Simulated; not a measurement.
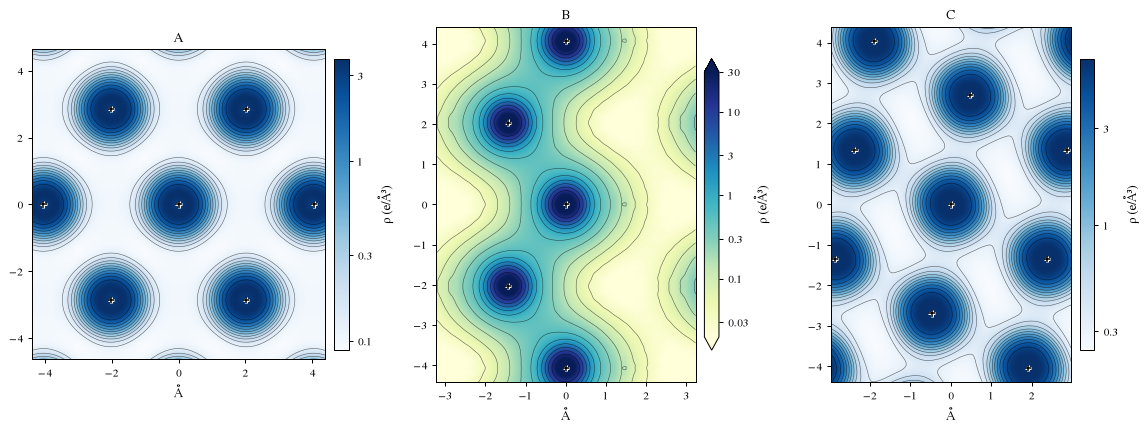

The valence charge density (pseudo) of 3 systems, each on a plane through atoms (crosses mark nuclei in the plane).

Theory: DFT PBE, scalar-relativistic, plane waves, PAW.

System 1: Mo, the (11̄0) plane of the calculation cell. Space group Im-3m; a cell that goes back to a database of computed crystals (as listed there, or changed since), not necessarily the ambient phase; computed without spin polarisation.

```
Mo
1.0
     3.16130    0.00000    0.00000
     0.00000    3.16130    0.00000
    -1.58065   -1.58065    4.74212
Mo
3
Direct
  0.00000 0.00000 0.00000
  0.33333 0.33333 0.66667
  0.66667 0.66667 0.33333
```

System 2: Ge, the (110) plane of the conventional cell. Space group Fd-3m; a cell that goes back to a database of computed crystals (as listed there, or changed since), not necessarily the ambient phase.

```
Ge
1.0
     5.75963    0.00000    0.00000
     0.00000    5.75963    0.00000
     0.00000    0.00000    5.75963
Ge
8
Direct
  0.00000 0.00000 0.00000
  0.50000 0.50000 0.00000
  0.50000 0.00000 0.50000
  0.00000 0.50000 0.50000
  0.25000 0.25000 0.25000
  0.75000 0.75000 0.25000
  0.75000 0.25000 0.75000
  0.25000 0.75000 0.75000
```

System 3: Y, the (101) plane of the calculation cell. Space group Im-3m; computed without spin polarisation.

Question: Match each panel to its system.

Answer: Panel A is system 3, Y: the plane holds Y. Y–Y (3.50 Å): ρ is about 0.09 e/Å³ halfway. Panel B is system 2, Ge: the plane holds Ge. Ge–Ge (2.49 Å): ρ is about 0.47 e/Å³ halfway. Panel C is system 1, Mo: the plane holds Mo. Mo–Mo (2.74 Å): ρ at the midpoint is about 0.37 e/Å³.

Cost: 3 timed runs behind this (PBE cell relaxation; inputs of 2 to 3 atoms) took 7.6 to 30 s of wall time each, on one thread of Intel Xeon 6975P-C (Granite Rapids). Launch command: `dft run input.yaml --threads 1 --pin off --max-ram 2560MiB --backend cpu --events-out ev --progress --plain --runs-dir out`. The hosts were shared, and the program was a development build.
